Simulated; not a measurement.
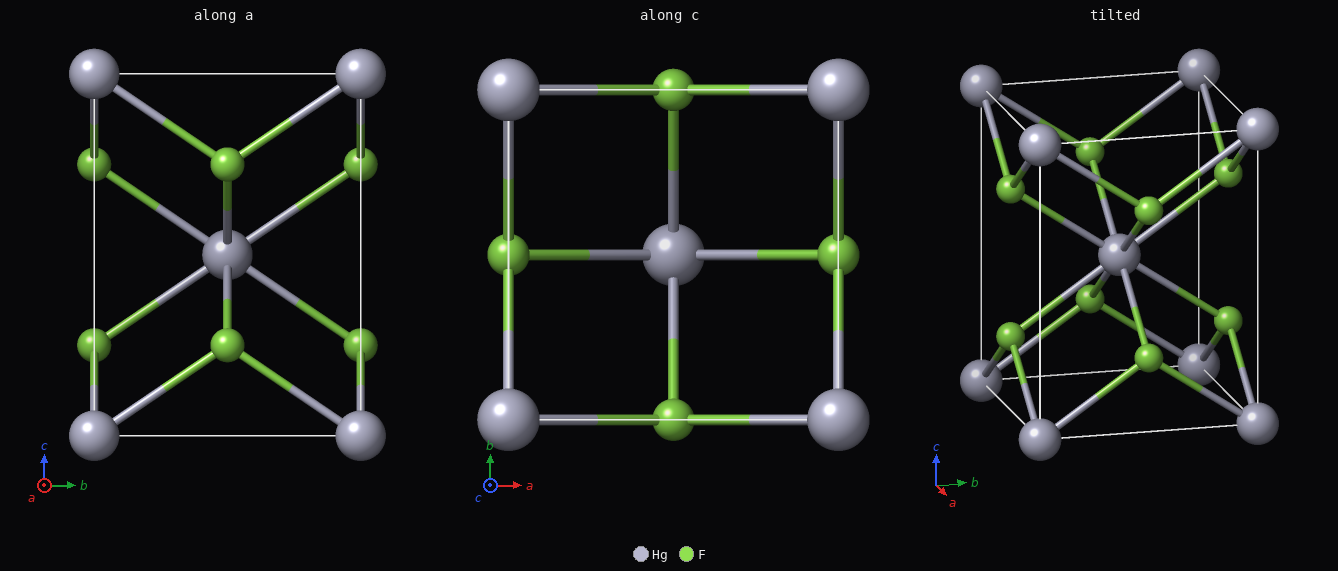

An orthographic ball-and-stick view of the structure, along the a axis, along the c axis and slightly off an axis. The frame is the conventional unit cell; atoms at its boundary are shown with their periodic copies.

Describe the arrangement of the atoms.

Chemical formula HgF2. Symmetry: I4/mmm (No. 139), body-centred tetragonal lattice. Atoms per cell: 6 (2 Hg, 4 F). Each Hg atom is coordinated by eight F in a cubic arrangement. The F atoms are each bonded to four Hg in a tetrahedral arrangement. The bonds build a three-dimensional framework.

The structure comes from a structure as deposited in the Crystallography Open Database. The cell was then strained or its atoms displaced on purpose. A calculation with the program used it as input.

The LDA single point behind this (3 atoms in its input) took 3.3 s of wall time on one thread (processor not recorded). The program was a development build.
